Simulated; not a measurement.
Consider K$_{3}$YF$_{6}$.

Space group Fm-3m. The cell comes from a database of computed structures, not from a measurement.

Input

```
crystal:
  lattice:
    - [0.0, 4.718105, 4.718105]
    - [4.718105, 0.0, 4.718105]
    - [4.718105, 4.718105, 0.0]
  atoms:
    - { symbol: K, position: [0.75, 0.75, 0.75] }
    - { symbol: K, position: [0.25, 0.25, 0.25] }
    - { symbol: K, position: [0.5, 0.5, 0.5] }
    - { symbol: "Y", position: [0.0, 0.0, 0.0] }
    - { symbol: F, position: [0.768834, 0.231166, 0.231166] }
    - { symbol: F, position: [0.231166, 0.231166, 0.768834] }
    - { symbol: F, position: [0.231166, 0.768834, 0.768834] }
    - { symbol: F, position: [0.231166, 0.768834, 0.231166] }
    - { symbol: F, position: [0.768834, 0.231166, 0.768834] }
    - { symbol: F, position: [0.768834, 0.768834, 0.231166] }
basis:
  ecutwfc: 420
  fft_grid_basis: typed
kpoints:
  mp_grid: { grid: [6, 6, 6] }
hamiltonian:
  xc: pbe
  pseudopotentials: { kind: paw }
scf:
  occupations: { method: gaussian, width: 0.05 }
output:
  forces: true
  stress: true
  eigenvalues: true
  bader: true
  write_density: true
  volumetric_format: npy
  elf: true
```

Command:

```sh
dft run input.yaml --threads 1 --pin off --max-ram 3072MiB --backend cpu --events-out ev --progress --plain --runs-dir out
```

The picture shows the conventional cell (a = 9.44 Å, b = 9.44 Å, c = 9.44 Å, α = 90.00°, β = 90.00°, γ = 90.00°).

Computed with DFT PBE, scalar-relativistic, plane waves, PAW.

**What will a map of ρ − Σ ρ(atoms) show?**

F–Y (2.18 Å): Δρ is +0.04 e/Å³ at the midpoint (close to a masked core, so read it with care). F–K (2.54 Å): Δρ is about zero at the midpoint (close to a masked core, so read it with care). Over the whole cell, outside the masked cores, the largest gain lies at the edge of the masked core of F, and the largest loss, 0.06 e/Å³, lies 1.2 Å from an yttrium nucleus and 1.7 Å from a fluorine one. The rearranged charge, half the integral of |Δρ|, is about 0.23 e an atom. Bader charges: K +0.91, Y +2.30 and F −0.84 e.

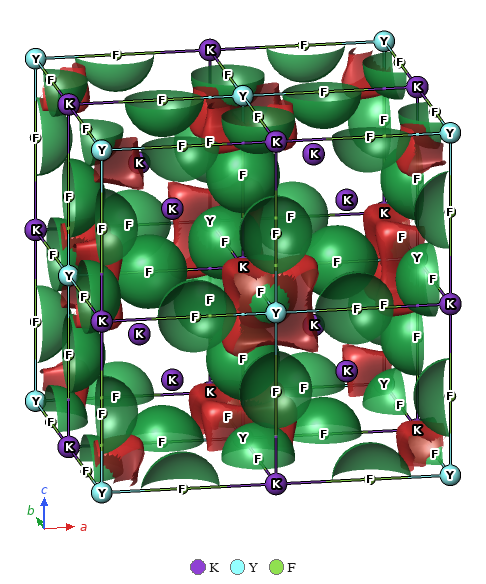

Computed deformation density: green surfaces at +0.03 and red ones at −0.03 e/Å³, in the conventional cell seen slightly off an axis (the regions close to the nuclei are left out).

Cores are masked to 1.0 Å (K), 1.0 Å (Y) and 0.6 Å (F).

Core electrons are frozen (PAW), so the fields are smoothed inside the atomic spheres.

The run took 47 s on 1 thread of Arm Neoverse V2 (shared host), peak memory 0.47 GiB.
